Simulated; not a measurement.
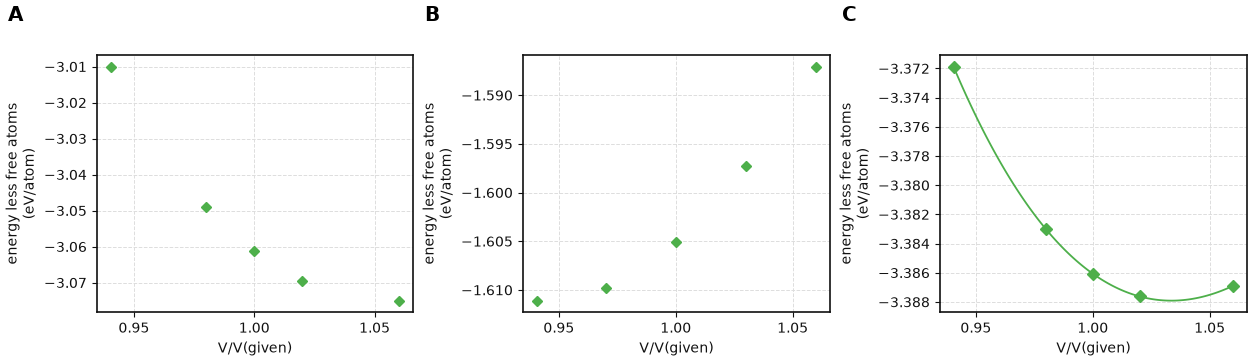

Each panel shows the energy less free atoms against V/V(given) for one of these solids: CdS, F-43m (No. 216), 24.6 Å³/atom; KCl, Fm-3m (No. 225), 31.4 Å³/atom; Sr, Im-3m (No. 229), 57.0 Å³/atom.

Computed with an electronic-structure code: periodic Kohn-Sham DFT of a crystal at fixed atoms, scaled to the stated factor times the given cell; pressure positive in compression, energy less spherical unpolarised free atoms. Level: PBE.

**Match the panels to the solids.**

A is CdS (energy less free atoms from −3.0750 eV/atom to −3.0101 eV/atom); B is Sr (energy less free atoms from −1.6111 eV/atom to −1.5871 eV/atom); C is KCl (energy less free atoms from −3.3876 eV/atom to −3.3719 eV/atom, V0 32.49 Å³/atom, B0 16.1 GPa).

Time and hardware: 15 timed runs behind this took 3.4 to 21 s of wall time each (median 4.7 s), on one thread of various AMD EPYC, Arm Neoverse and Intel Xeon processors. The hosts were shared, and the program was a development build.
